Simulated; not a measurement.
## Run report: In$_{32}$CuSb$_{32}$, single-point calculation (part 3 of 3)

In$_{32}$CuSb$_{32}$ (defect cell, 65 atoms in the cell); DFT PBE, scalar-relativistic, plane waves, PAW, spin-polarised; cutoff 420 eV, 1×1×1 k-mesh, Gaussian smearing of 0.05 eV, collinear spins. The structure derives from a Materials Project entry.

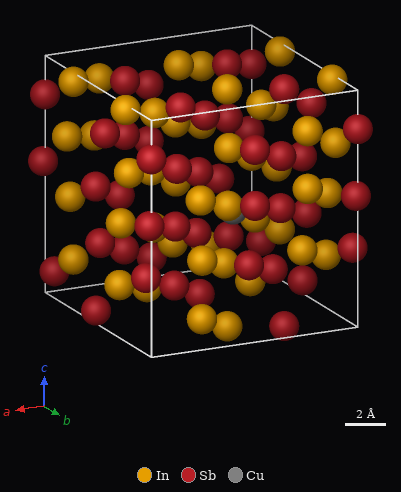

*The input geometry (spheres-only view of the cell of the calculation, seen at an oblique angle). An atom can appear more than once, as a periodic image.*

What the program printed, continued:
```
  k-point 0 ↓: bands = ["-103.1043", "-60.5584", "-60.5006", "-60.3814", "-19.1409", "-19.1104", "-19.0840", "-19.0802", "-19.0765", "-19.0723", ... 341 levels left out ..., "1.7969", "1.8538", "1.9117", "1.9602", "2.0329", "2.7551", "2.8075", "3.3909", "3.4462", "3.5137", "3.5337", "3.7162", "3.7736", "4.1185", "4.2062", "4.2778", "4.4766", "4.5263", "4.5578", "4.6317", "4.7598", "4.7706", "4.8620", "4.8890", "5.0140", "5.0420", "5.1069", "5.1346", "5.2105",
      "5.2519", "5.3977", "5.4161", "5.6129", "5.6407", "5.7167", "5.8323", "5.8794", "5.9921", "6.0243", "6.0643", "6.1696", "6.2329", "6.2552", "6.2782", "6.3754", "6.4198", "6.4665", "6.5735", "6.6507", "6.7075", "6.7527", "6.7843", "6.8819", "6.9144", "6.9541", "6.9805", "7.0348", "7.0711", "7.1190", "7.1515", "7.1956", "7.2572", "7.3135", "7.3730", "7.6720", "7.8047", "7.8757", "7.8931", "7.9681",
      "8.0637", "8.1074", "8.2030", "8.2581", "8.3057", "8.3178", "8.3469", "8.3946", "8.4283", "8.4523", "8.4647", "8.4960", "8.5266", "8.5655", "8.6115", "8.6386", "8.6581", "8.6748", "8.7092", "8.7719", "8.8687", "8.9120", "8.9377", "8.9622", "9.0746", "9.0879", "9.1731", "9.2226", "9.2746", "9.3400", "9.3781", "9.4803", "9.5099", "9.5503", "9.6438", "9.6713", "9.7599", "9.9499", "10.1696", "10.2377",
      "10.2615", "10.3113", "10.3907", "10.4924", "10.5470", "10.6062", "10.6426", "10.7048", "10.7822", "10.8203", "10.8759", "10.9068", "10.9939", "11.0589", "11.1504", "11.2646", "11.3283", "11.3869", "11.4237", "11.4991", "11.6074", "11.6657", "11.8187", "11.8407", "11.8700", "11.9760", "12.0462", "12.0535", "12.0803", "12.1586", "12.1697", "12.3161", "12.3394", "12.4453", "12.5242", "12.5516", "12.5654", "12.5979", "12.6051", "12.6554",
      "12.7105", "12.7337", "12.7682", "12.7976", "12.8112", "12.8467", "12.8706", "12.9517", "12.9652", "12.9855", "13.0223", "13.0807", "13.0842", "13.1314", "13.2008", "13.2392", "13.2761", "13.3203", "13.3568", "13.4132", "13.4167", "13.4886", "13.5324", "13.5474", "13.6204", "13.6590", "13.6983", "13.7634", "13.7752", "13.8015", "13.9078", "13.9662", "14.0404", "14.0894", "14.1153", "14.1508", "14.1998", "14.2646", "14.3003", "14.3755",
      "14.3956", "14.4303", "14.4728", "14.5023", "14.5364", "14.5976", "14.6095", "14.6612", "14.7164", "14.7642", "14.8274"]
--- Löwdin populations: 65 sites ---
  site symbol       q [e]    m [muB]
     0     In     13.0925     0.0000
     1     In     13.0559     0.0000
     2     In     13.1129     0.0000
     3     In     13.0877     0.0000
     4     In     13.0603     0.0000
     5     In     13.1185     0.0000
     6     In     13.1270     0.0000
     7     In     13.0686    -0.0000
     8     In     13.1353     0.0000
     9     In     13.0809    -0.0000
    10     In     13.1247    -0.0000
    11     In     13.1379     0.0000
    12     In     13.1403     0.0000
    13     In     13.0974    -0.0000
    14     In     13.1518     0.0000
    15     In     13.1798     0.0000
    16     In     13.0930     0.0000
    17     In     13.1387     0.0000
    18     In     13.0667     0.0000
    19     In     13.0647     0.0000
    20     In     13.0715     0.0000
    21     In     13.1023     0.0000
    22     In     13.1208     0.0000
    23     In     13.1523     0.0000
    24     In     13.1424    -0.0000
    25     In     13.1075     0.0000
    26     In     13.1217     0.0000
    27     In     13.1254     0.0000
    28     In     13.1416     0.0000
    29     In     13.0821     0.0000
    30     In     13.1047    -0.0000
    31     In     13.0569     0.0000
    32     Sb     14.8494     0.0000
    33     Sb     14.8741     0.0000
    34     Sb     14.8403     0.0000
    35     Sb     14.8285    -0.0000
    36     Sb     14.8531     0.0000
    37     Sb     14.8563     0.0000
    38     Sb     14.8551     0.0001
    39     Sb     14.8669     0.0000
    40     Sb     14.8429    -0.0000
    41     Sb     14.8672     0.0000
    42     Sb     14.8419     0.0000
    43     Sb     14.8622     0.0000
    44     Sb     14.9163     0.0001
    45     Sb     14.8697     0.0000
    46     Sb     14.8192     0.0000
    47     Sb     14.8650     0.0000
    48     Sb     14.8546     0.0000
    49     Sb     14.9071     0.0000
    50     Sb     14.8501     0.0000
    51     Sb     14.8262     0.0000
    52     Sb     14.9487     0.0001
    53     Sb     14.8453     0.0000
    54     Sb     14.8448    -0.0000
    55     Sb     14.8368     0.0000
    56     Sb     14.8824     0.0001
    57     Sb     14.8615     0.0000
    58     Sb     14.8399     0.0000
    59     Sb     14.8707     0.0000
    60     Sb     14.8516     0.0000
    61     Sb     14.8358     0.0000
    62     Sb     14.8628    -0.0000
    63     Sb     14.8509     0.0000
    64     Cu     18.4180     0.0000
  spilling = 0.001793 (of n_electrons = 915.000000)
--- Bader charges: 65 sites ---
  site symbol  charge [e]  shift [e]    m [muB]
     0     In      0.2913     0.0000     0.0000
     1     In      0.3170     0.0000     0.0000
     2     In      0.2593     0.0000     0.0000
     3     In      0.2947     0.0000     0.0000
     4     In      0.3062     0.0000     0.0000
     5     In      0.2829     0.0000     0.0000
     6     In      0.2864     0.0000     0.0000
     7     In      0.3035     0.0000     0.0000
     8     In      0.2952     0.0000     0.0000
     9     In      0.3225     0.0000     0.0000
    10     In      0.2911     0.0000     0.0000
    11     In      0.2862     0.0000     0.0000
    12     In      0.2607     0.0000     0.0000
    13     In      0.2891     0.0000     0.0000
    14     In      0.3190     0.0002     0.0000
    15     In      0.3145     0.0000     0.0000
    16     In      0.3208     0.0000     0.0000
    17     In      0.2726     0.0000     0.0000
    18     In      0.3091     0.0000     0.0000
    19     In      0.2976     0.0000     0.0000
    20     In      0.3378     0.0000     0.0000
    21     In      0.2601     0.0000     0.0000
    22     In      0.2966     0.0000     0.0000
    23     In      0.3196     0.0001     0.0000
    24     In      0.2583     0.0000     0.0000
    25     In      0.2853     0.0000     0.0000
    26     In      0.2847     0.0000     0.0000
    27     In      0.2794     0.0000     0.0000
    28     In      0.2650     0.0000     0.0000
    29     In      0.2787     0.0000     0.0000
    30     In      0.2698     0.0000     0.0000
    31     In      0.3157     0.0000     0.0000
    32     Sb     -0.2491     0.0000     0.0000
    33     Sb     -0.2778     0.0000     0.0000
    34     Sb     -0.3018     0.0000     0.0000
    35     Sb     -0.2055     0.0000     0.0000
    36     Sb     -0.3235     0.0000     0.0000
    37     Sb     -0.3322     0.0000     0.0000
    38     Sb     -0.2834     0.0000     0.0001
    39     Sb     -0.2791     0.0000     0.0000
    40     Sb     -0.3440     0.0000     0.0000
    41     Sb     -0.2882     0.0000     0.0000
    42     Sb     -0.2991     0.0000     0.0000
    43     Sb     -0.2747     0.0000     0.0000
    44     Sb     -0.2165     0.0009     0.0001
    45     Sb     -0.2959     0.0000     0.0000
    46     Sb     -0.2573     0.0000     0.0000
    47     Sb     -0.2532     0.0000     0.0000
    48     Sb     -0.2841     0.0000     0.0000
    49     Sb     -0.2105     0.0011     0.0000
    50     Sb     -0.3583     0.0000     0.0000
    51     Sb     -0.2531     0.0000     0.0000
    52     Sb     -0.2621     0.0007     0.0001
    53     Sb     -0.3102     0.0000     0.0000
    54     Sb     -0.3008     0.0000     0.0000
    55     Sb     -0.2485     0.0000     0.0000
    56     Sb     -0.2786     0.0000     0.0001
    57     Sb     -0.3337     0.0000     0.0000
    58     Sb     -0.2870     0.0000     0.0000
    59     Sb     -0.3027     0.0000     0.0001
    60     Sb     -0.3412     0.0000     0.0000
    61     Sb     -0.2727     0.0000     0.0000
    62     Sb     -0.2911     0.0000     0.0000
    63     Sb     -0.3080     0.0000     0.0000
    64     Cu     -0.2468     0.0029     0.0000
  estimated error of the sums over rays = 4.7e-4 e
```

Results in brief:

```csv
quantity,value
outcome,converged
electrons treated,915
free energy,−393258.2507 eV
Fermi energy,9.950 eV
gap on the k-point mesh,none (metallic)
net moment of the cell,0.00 μB
integrated absolute moment,0.00 μB
largest force (length of the vector),0.142 eV/Å
hardware,"8 threads of Arm Neoverse V1, 24 GiB of memory available, shared host"
wall time,5.6 min (CPU time 44 min)
peak memory,5.1 GiB
```

Remarks:

The program warns: starting moments were lost or changed. The k-point mesh may be coarse for a cell of this size, so the results may not be converged.
